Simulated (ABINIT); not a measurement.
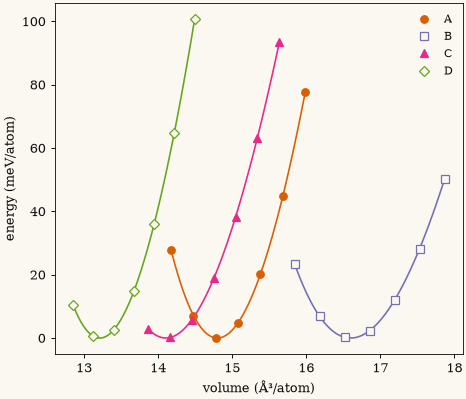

The picture above shows the energy against volume, with one curve for each element, for Au, Pd, Pt and Rh (all in space group Fm-3m (No. 225)). The labels are replaced by letters.

Method: plane-wave DFT, no spin polarisation; energies at scaled volumes of the given cell, shape and fractions fixed, counted from the fit's minimum, third-order Birch-Murnaghan fit (ABINIT 10.8.3). Level: LDA.

occupations Fermi–Dirac; smearing width 0.05 eV; potentials JTH PAW LDA v2.0.

Q: Which letter stands for which compound?

A: A: Pt; B: Au; C: Pd; D: Rh.

Limits of the calculation: pressures at fixed basis lie under the slope of the energies; spin-orbit coupling left out, heavy elements (Pt, Au); the cutoff is too low for a sound stress, which is left out (Pd).

Timing: 4 timed runs behind this (LDA equation of state) took 38 s to 2.5 min of wall time each, on one thread of various Arm Neoverse and Intel Xeon processors. Launch command: `abinit run.abi > log 2>&1`. The hosts were shared with other jobs, which can slow a run.
